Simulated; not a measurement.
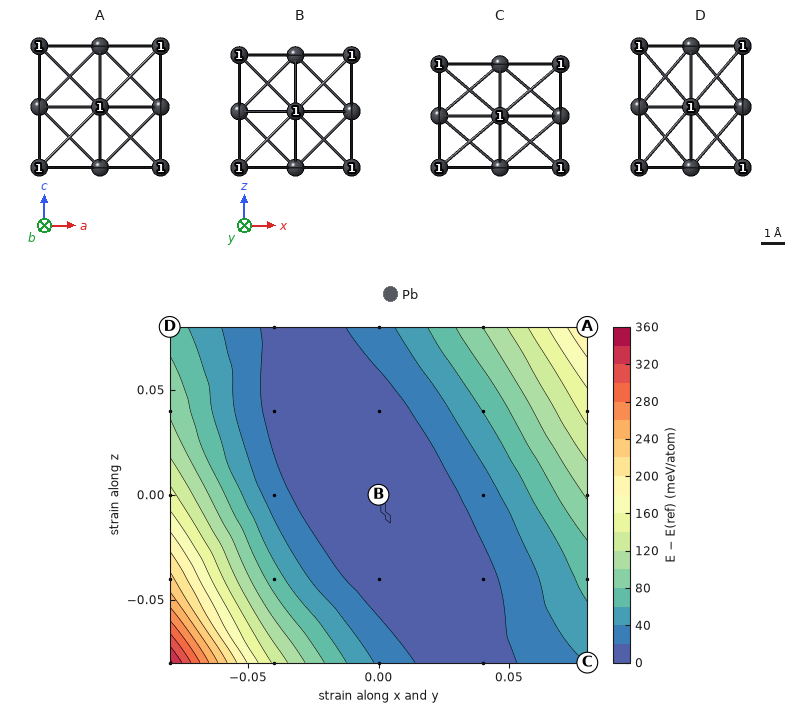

Crystalline Pb (Fm-3m): the cell is strained equally along x and y and separately along z, with the atoms kept at their fractional coordinates. x, y and z are the Cartesian axes of the input. The map is interpolated between the computed points (dots). The lettered frames are marked on it. Style: ball-and-stick. Shown: the conventional cell (4 times the calculation's cell), along the b axis. Lengths and directions refer to the drawn axes.

All numbers below come from DFT PBEsol, scalar-relativistic, plane waves, PAW. (plane-wave cutoff 420 eV; k-point mesh 16 × 16 × 16; occupations gaussian; smearing width 0.15 eV; no spin polarisation). Energies (free energies at the smearing named) are counted from the cell as listed in its source, which wasn't relaxed.

> What does the map show?

In pairs of (strain along x and y; strain along z): the lowest computed point lies at (0.000, 0.000) (0 meV/atom), the highest at (−0.080, −0.080) (345 meV/atom). The valley is tilted: raising the in-plane strain is made harder by raising the strain along z. Over the ranges scanned the energy rises more along the first axis, the in-plane strain. The pressure runs from −6.3 GPa at (0.080, 0.080) to 21.4 GPa at (−0.080, −0.080). The frames lie at A (0.080, 0.080): 200 meV/atom, B (0.000, 0.000): 0 meV/atom, C (0.080, −0.080): 40 meV/atom, D (−0.080, 0.080): 70 meV/atom.

Cost: 25 of the runs behind this (PBEsol single point) needed 2.8 to 9.1 s of wall time each (median 6.8 s), on one thread of Arm Neoverse V1. Launch command: `dft run input.yaml --threads 1 --pin off --max-ram 2560MiB --backend cpu --events-out ev --progress --plain --runs-dir out`. The hosts were shared, and the program was a development build.
